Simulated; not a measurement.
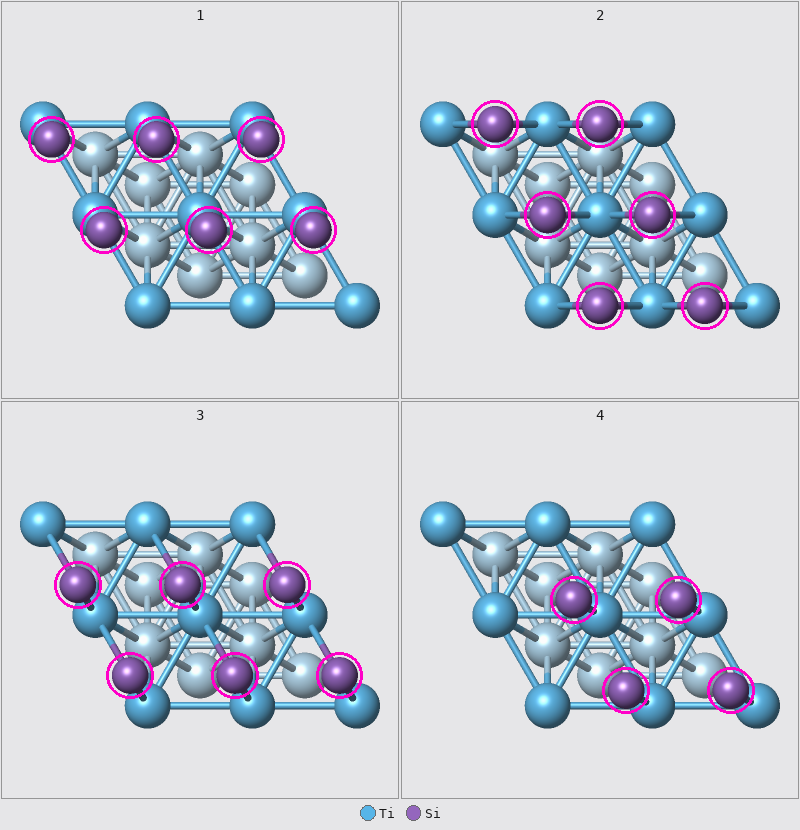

Si on a Ti(111) slab cut from the Fm-3m phase, its upper half relaxed before the scan (3 atoms of substrate and one adsorbate in a 1 × 1 cell). Si is moved over the surface cell; relaxed at each place: the height of the adsorbate's atoms; substrate rigid; the origin of the map has the adsorbate above Ti3. Places are given modulo a cell vector. The map is drawn in real space over the plane of the surface. The scan uses a 6 × 6 grid; 10 points were computed and 26 follow by symmetry. Energies: eV, counted from the lowest grid point. With one adsorbate in each 1 × 1 cell, its nearest image is 2.9 Å away, so neighbouring adsorbates interact. The calculation used DFT PBE, scalar-relativistic, plane waves, PAW. Settings: cutoff 420 eV, k-mesh 9×9×1, gaussian smearing 0.1 eV, no spin polarisation.

The numbered pictures are structures from this grid. Rings mark the moved atoms.

Rank them by energy, lowest first.

2, at a bridge site between two Ti atoms, (3/6, 0/6) of the cell vectors: 0.053 eV; 3, at (0/6, 2/6) of the cell vectors [nearest 1 Ti at 2.53 Å]: 0.237 eV; 4, at (5/6, 1/6) of the cell vectors [nearest 1 Ti at 2.53 Å]: 0.320 eV; 1, at (0/6, 5/6) of the cell vectors [nearest 1 Ti at 2.55 Å]: 0.514 eV.

The map, with the structures marked:

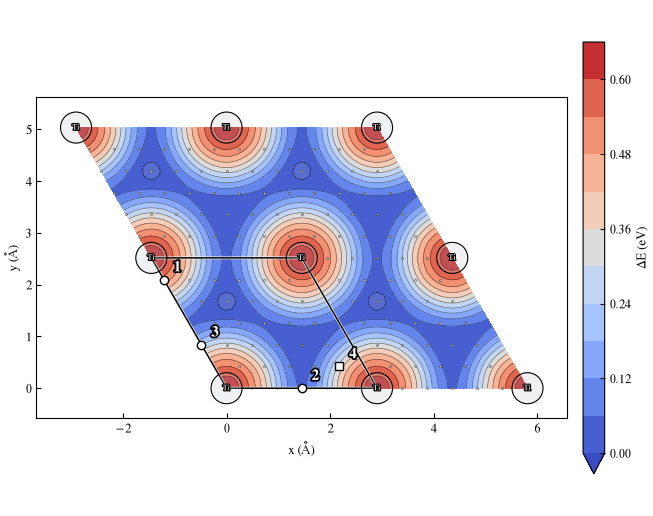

The picture shows filled contours, dots at the grid points, labelled circles for the atoms of the top layer and small ones for the second layer, the outline of one cell of the 2 × 2 shown. Between grid points the surface is interpolated.

PAW datasets: the set soft_1.

Time and hardware: the run behind this (4 atoms in its input) needed 2.5 min (wall time) on one thread of Intel Xeon 6975P-C (Granite Rapids). Launch command: `dft run input.yaml --threads 1 --pin off --max-ram 3072MiB --backend cpu --events-out ev --progress --plain --runs-dir out`. The host was shared with other jobs. The program was a development build.
